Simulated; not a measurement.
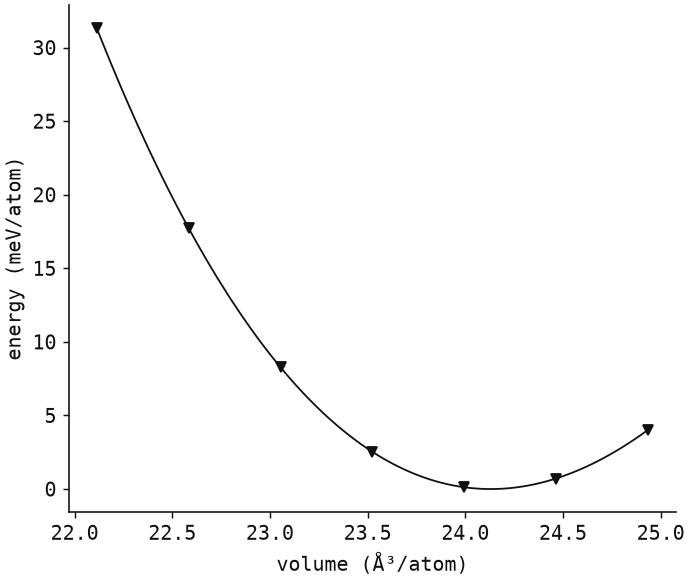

The picture above shows the energy against volume for CaGe₂, space group P6_3mc (No. 186).

Structure:
```xyz
6
Lattice="4.0046 0.0000 0.0000 -2.0023 3.4681 0.0000 0.0000 0.0000 10.1629" Properties=species:S:1:pos:R:3 pbc="T T T"
Ge    0.0000    0.0000    5.0836
Ge    0.0000    0.0000    0.0022
Ge    2.0023    1.1560    1.0624
Ge    0.0000    2.3121    6.1439
Ca    2.0023    1.1560    8.0516
Ca    0.0000    2.3121    2.9702
```

Method: plane-wave DFT, no spin polarisation; energies at scaled volumes of the given cell, shape and fractions fixed, counted from the fit's minimum, third-order Birch-Murnaghan fit. Level: PBE.

k mesh 8×8×3; occupations Fermi–Dirac; smearing width 0.05 eV; potentials built-in PAW; wave cutoff 420 eV; density cutoff 1680 eV.

From this curve and the settings, what does the calculation give for the pressure at the same points?

The pressure falls from 5.39 GPa at volume 22.11 Å³/atom to −1.57 GPa at 24.94 Å³/atom, and changes sign near 24.14 Å³/atom.

```csv
volume (Å³/atom),pressure (GPa)
22.11,5.39
22.58,3.90
23.05,2.56
23.52,1.36
24.00,0.30
24.47,-0.68
24.94,-1.57
```

Note: shape and atomic fractions are frozen while scaling, which makes layered, chain and framework solids too stiff.

Cost: the PBE equation of state behind this (6 atoms in its input) took 35 s of wall time on 2 threads of Arm Neoverse V2. The host was shared with other jobs. The program was a development build.
